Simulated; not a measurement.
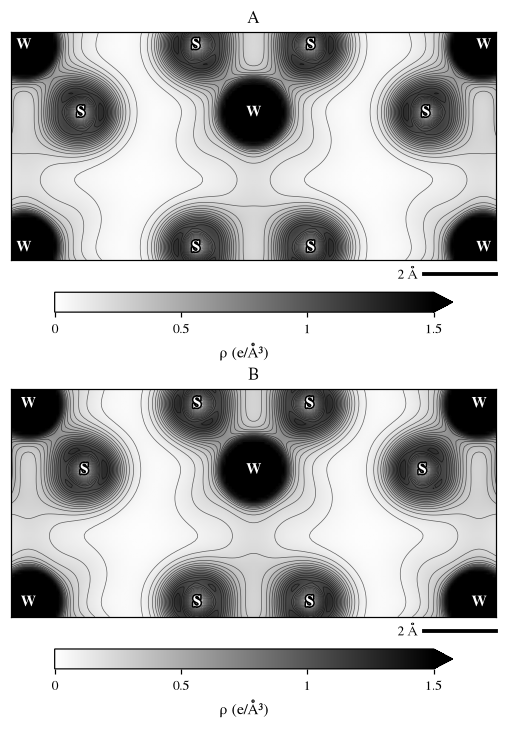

WS2. The valence electron density of two cells that differ in size, on the (110) plane of each (indices in the axes of the calculation cell), at one length scale and on one colour scale: A has 19.0 Å³ an atom and B 17.9.

Computed with Kohn-Sham DFT of a periodic cell, PBE with D3(BJ), built-in PAW.

What does the compression do to the bonding and the properties?

From the larger cell to the smaller, the shortest W–S contact goes from 2.44 to 2.39 Å, and the density at its midpoint from 0.59 to 0.64 e/Å³; the pressure goes from −7 to 1.8 GPa.

Of two timed runs behind this (PBE+D3(BJ) single point), the shorter took 4.6 s of wall time and the longer 5 s, on 2 threads of Intel Xeon Platinum 8259CL (Skylake/Cascade Lake). Shared hosts; development build.
